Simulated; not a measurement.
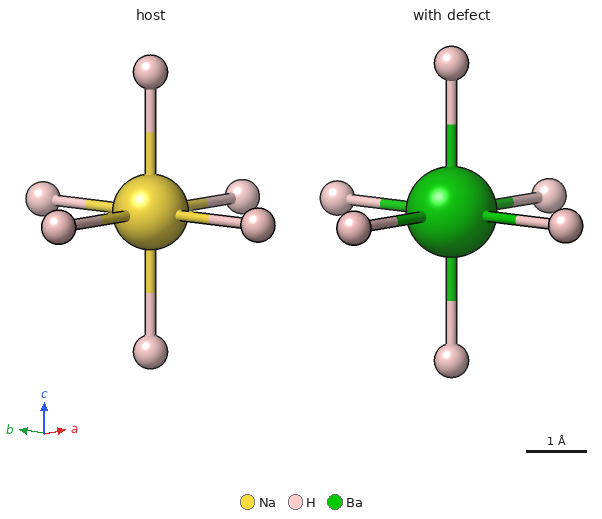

Left: perfect NaH. Right: the same region with one point defect, after relaxing the atoms in a supercell of 54 sites. Style: ball-and-stick. Shown: the atoms within 3.3 Å of one point, from a free direction.

Computed with an electronic-structure code, DFT, PBE, plane-wave PAW, default files, scalar-relativistic. (plane-wave cutoff 420 eV; k-point mesh 3 × 3 × 3; occupations fermi dirac; smearing width 0.01 eV; no spin polarisation) A uniform background neutralises the charged cell. The axes drawn are those of the host's conventional cell.

Q: What kind of defect was made?

A: A sodium atom is replaced by barium.

The charge state of the cell is +1.

Q: How does the lattice respond?

A: In the host the Na atom has 6 H at 2.39 Å; the Ba atom ends with 6 H at 2.53 Å. Of the host's atoms, a hydrogen atom moves furthest from its site, by 0.15 Å. Relaxing the atoms from the host's sites lowers the energy by 0.70 eV.

Limits of the set-up: the cell is charged, on a uniform background, and energies carry no finite-size correction.

The run behind this (54 atoms in its input) took 2.7 min (wall time) on one thread of Arm Neoverse V2. Launch command: `dft run input.yaml --threads 1 --pin off --max-ram 3072MiB --backend cpu --events-out ev --progress --plain --runs-dir out`. The machine was shared, and the program was a development build.
